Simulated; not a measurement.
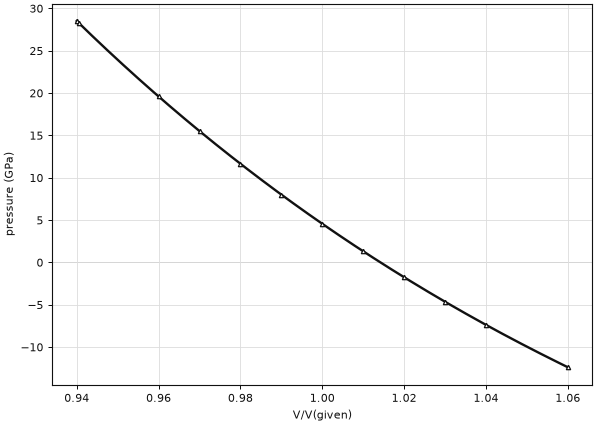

The picture above shows the pressure against V/V(given) for Ru, space group P6_3/mmc (No. 194).

Starting cell:
```xyz
2
Lattice="2.7058 0.0000 0.0000 -1.3529 2.3433 0.0000 0.0000 0.0000 4.2819" Properties=species:S:1:pos:R:3 pbc="T T T"
Ru    0.0000    1.5622    1.0705
Ru    1.3529    0.7811    3.2114
```

Method: periodic Kohn-Sham DFT of a crystal at fixed atoms, scaled to the stated factor times the given cell; pressure positive in compression. Level: PBE.

```json
{"setting": "method", "value": "frozen-core PAW"}
{"setting": "relativity", "value": "scalar"}
{"setting": "k mesh", "value": "14×14×8"}
{"setting": "occupations", "value": "Fermi–Dirac"}
{"setting": "smearing width", "value": "0.03 eV"}
{"setting": "wave cutoff", "value": "420 eV"}
{"setting": "PAW set", "value": "soft_2"}
```

V(given) is 13.57 Å³/atom.

From this curve and the settings, what does the calculation give for the largest field gradient Vzz at the same points?

The largest field gradient Vzz rises from −1.050 1e21 V/m² at V/V(given) 0.9400 to −0.776 1e21 V/m² at 1.0600.

```csv
V/V(given),largest field gradient Vzz (1e21 V/m²)
0.9400,-1.050
0.9405,-1.049
0.9600,-0.999
0.9700,-0.974
0.9800,-0.950
0.9900,-0.926
1.0000,-0.903
1.0100,-0.881
1.0200,-0.859
1.0300,-0.838
1.0400,-0.817
1.0600,-0.776
```

Caveats: field gradient without spin-orbit coupling on heavy atoms; no gap: field gradients move with the k mesh; the atomic fractions, and in a volume scan the shape, are frozen while scaling, which makes layered, chain and framework solids too stiff.

Cost: 12 timed runs behind this (inputs of 2 atoms) took 3.4 to 15 s of wall time each (median 4.4 s), on one thread of Arm Neoverse V2. Launch command: `dft run input.yaml --threads 1 --pin off --max-ram 3072MiB --backend cpu --events-out ev --progress --plain --runs-dir out`. The hosts were shared with other jobs. The program was a development build.
